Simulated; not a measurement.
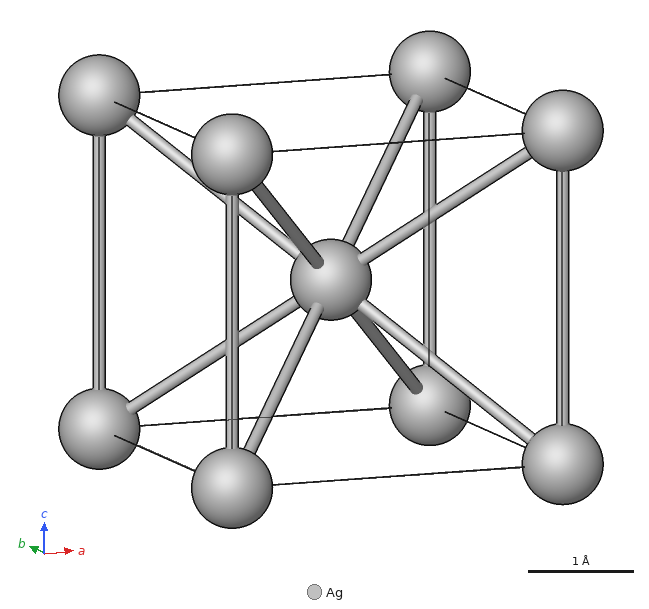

Shown here is a ball-and-stick view of the crystal, taken slightly off an axis. The wireframe shows the conventional unit cell.

Cell: a = 3.39 Å, b = 3.39 Å, c = 3.23 Å, α = 90.00°, β = 90.00°, γ = 90.00°.

> Determine the atoms per cell.

2 (silver), counting shared atoms by their share.

> Identify the Bravais lattice.

Body-centred tetragonal.

> Space group?

I4/mmm (No. 139), with Ag on 2a.

The structure comes from a structure listed in the Materials Project. The cell was then strained or its atoms displaced on purpose. A calculation with the program used it as input.

At this level of theory the run's own cell isn't at rest (stretched, at -5 GPa), so its distances can differ from those at equilibrium, the more so the softer the solid.

Timing: the r2SCAN single point behind this took 44 s of wall time on one thread of Intel Xeon at 2.5 GHz (Skylake/Cascade Lake), with a peak memory of 0.52 GiB. The host was shared, and the program was a development build.
